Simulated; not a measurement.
System: HfS₃ (a slab or sheet, periodic in two directions).

Starting cell:
```
CELL_PARAMETERS angstrom
3.58130 0.00000 0.00000
0.00000 5.06960 0.00000
0.00000 0.00000 37.79790
ATOMIC_POSITIONS crystal
S 0.25000 0.63037 0.42228
S 0.25000 0.21636 0.42228
Hf 0.75000 0.42337 0.46345
S 0.75000 0.92337 0.48728
S 0.25000 0.42338 0.51272
Hf 0.25000 0.92338 0.53655
S 0.75000 0.13039 0.57772
S 0.75000 0.71638 0.57772
```

How it was computed, with an electronic-structure code: a free-standing sheet under strain in its plane, atoms relaxed at each strain, energy counts from the given unstrained cell, the sheet is isolated along c, plane waves with PAW datasets, Γ-centred k mesh. Level: PBE with D3(BJ), no spin polarisation.

wave cutoff 420 eV; k mesh 8×6×1; occupations Gaussian; smearing width 0.02 eV; boundary isolated; strain kind biaxial.

Predict the energy change against strain. The strain takes the values −4, −2, 0, 2, 4, 7 %.

The energy rises on both sides of the starting structure, which is therefore the lowest of these points. The energy change is 273 meV/cell at strain −4 % and 640 meV/cell at 7 %; the lowest computed point is at strain 0 % (0 meV/cell), and no other minimum shows among the points.

```
strain (%)  energy change (meV/cell)
        -4                       273
        -2                        65
         0                         0
         2                        59
         4                       223
         7                       640
```

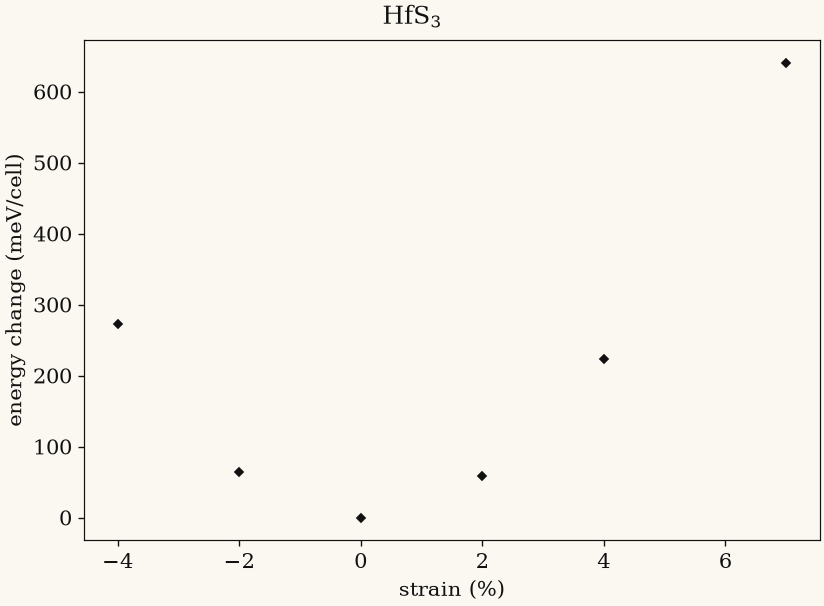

Limits of the calculation: a crossing between the sampled k points may be missed; xc potential rough in thin density.

Wall-clock times with 8 atoms in the input: PBE+D3(BJ) relaxation (5 runs), 67 s to 1.9 min each on 2 threads (processor not recorded); PBE+D3(BJ) cell relaxation, 3 min on 2 threads of Intel Xeon Platinum 8488C (Sapphire Rapids). Launch command of the longest: `dft run input.yaml --threads 2 --pin off --max-ram 5120MiB --backend cpu --events-out ev --progress --plain --runs-dir out`. This isn't a like-for-like benchmark. Some hosts were shared, so the times are rough. The program was a development build.
